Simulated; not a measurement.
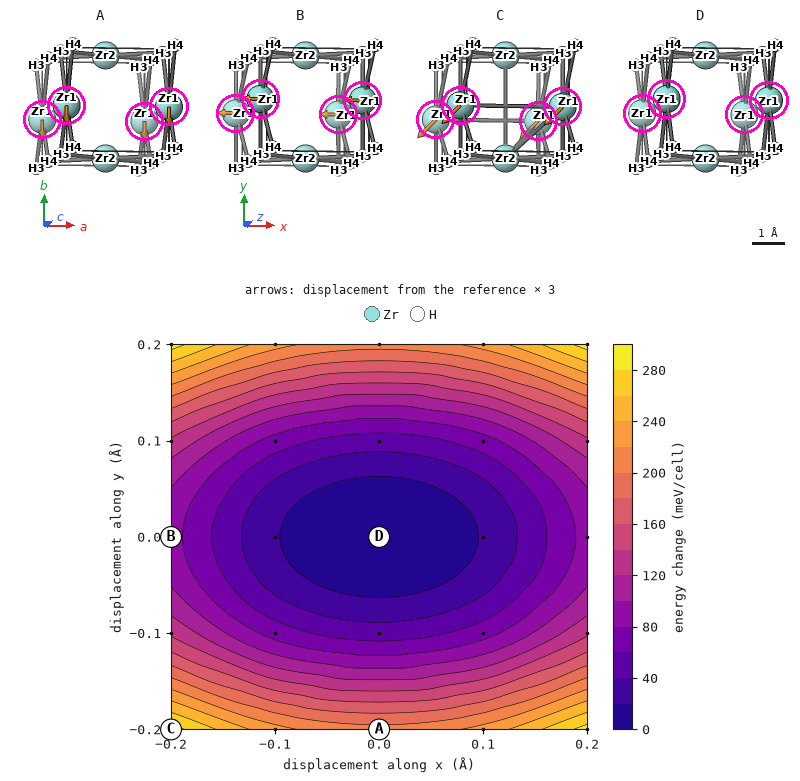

Energy scan for solid ZrH (P4_2/mmc), in which Zr1 (one in each cell of 4 atoms) is moved over the plane of the Cartesian directions x and y, all else fixed. The map is interpolated between the computed points (dots). The lettered frames are marked on it. The picture is a ball-and-stick view of the cell of the calculation, seen nearly along the normal of the scanned plane. The ringed atoms are those of the scanned coordinates. Orange arrows: displacements from the reference.

Level of theory: DFT r2SCAN, scalar-relativistic, plane waves, PAW. Settings: plane-wave cutoff 500 eV; k-point mesh 14 × 14 × 10; occupations gaussian; smearing width 0.15 eV; no spin polarisation. Energies (free energies at the smearing named) are counted from the cell as listed in its source, which wasn't relaxed.

Question: Where is the lowest point of the map, and what else does it tell?

Answer: In pairs of (displacement along x (Å); displacement along y (Å)): the lowest computed point lies at (0.00, 0.00) (0.0 meV/cell), the highest at (−0.20, −0.20), (0.20, 0.20), (−0.20, 0.20), (0.20, −0.20) (288.4 meV/cell).  Over the ranges scanned the energy rises more along the second axis, the displacement along y. The frames lie at A (0.00, −0.20): 207.8 meV/cell, B (−0.20, 0.00): 87.4 meV/cell, C (−0.20, −0.20): 288.4 meV/cell, D (0.00, 0.00): 0.0 meV/cell.

The computed points:

Rows: displacement along x (Å); columns: displacement along y (Å); values in meV/cell.

|  | −0.20 | −0.10 | 0.00 | 0.10 | 0.20 |
| --- | --- | --- | --- | --- | --- |
| −0.20 | 288.4 | 136.8 | 87.4 | 136.8 | 288.4 |
| −0.10 | 228.0 | 72.5 | 21.9 | 72.5 | 228.0 |
| 0.00 | 207.8 | 51.0 | 0.0 | 51.0 | 207.8 |
| 0.10 | 228.0 | 72.5 | 21.9 | 72.5 | 228.0 |
| 0.20 | 288.4 | 136.8 | 87.4 | 136.8 | 288.4 |

Cost: 9 of the runs behind this (r2SCAN single point; inputs of 4 atoms) took 24 s to 1.9 min of wall time each (median 57 s), on one thread of Arm Neoverse V2. Launch command: `dft run input.yaml --threads 1 --pin off --max-ram 2560MiB --backend cpu --events-out ev --progress --plain --runs-dir out`. The hosts were shared with other jobs. The program was a development build.
